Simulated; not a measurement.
System: WS₂, space group R3m (No. 160), 3 atoms in the cell.

Space group R3m:H (No. 160). a = 3.158 Å, b = 3.158 Å, c = 18.490 Å, α = 90.00°, β = 90.00°, γ = 120.00°
```csv
atom,site,symmetry,x,y,z
W,3a,3m,0.0000,0.0000,0.0000
S,3a,3m,0.6667,0.3333,0.0836
S,3a,3m,0.3333,0.6667,0.2477
```

DFT, PBE, PAW with the program's default frozen-core files, scalar-relativistic, no spin polarisation, 13×13×13 k mesh, Fermi-Dirac smearing of 0.08 eV.

Predict the main features of the band structure. The path is Γ–T–H2–H0–L–Γ–S0–S2–F.

The material is gapped. The gap along this path is 1.01 eV and indirect, from the valence-band top at T to the conduction-band bottom between Γ and S0; the smallest direct gap is 1.90 eV, between S0 and S2. The top valence level at T is a single band, not degenerate (spin aside). The top valence band spans 1.9 eV and the lowest conduction band 1.3 eV. The direct gaps are 1.91 eV at S2, 1.96 eV at H0 and 1.91 eV at S0.

The atoms aren't at rest in this cell (largest force 0.6 eV/Å), so the relaxed material can differ. Spin-orbit coupling is left out, which matters for W.

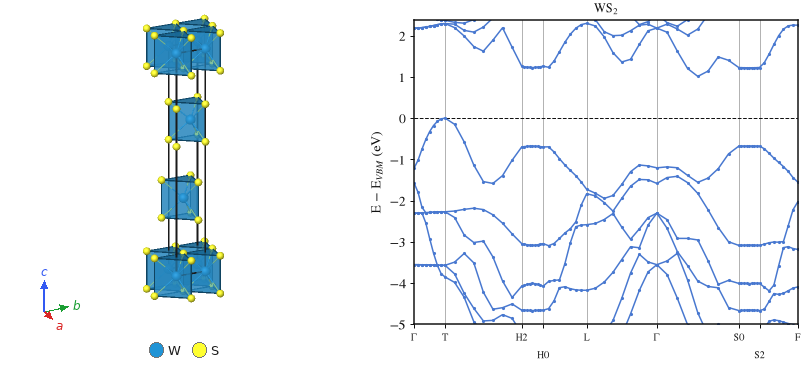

Band structure, beside the structure. Energies are counted from the top of the valence band. The path runs straight from each named point to the next.

Time and hardware: the run behind this (3 atoms in its input) took 46 s of wall time on one thread (processor not recorded). The program was a development build.
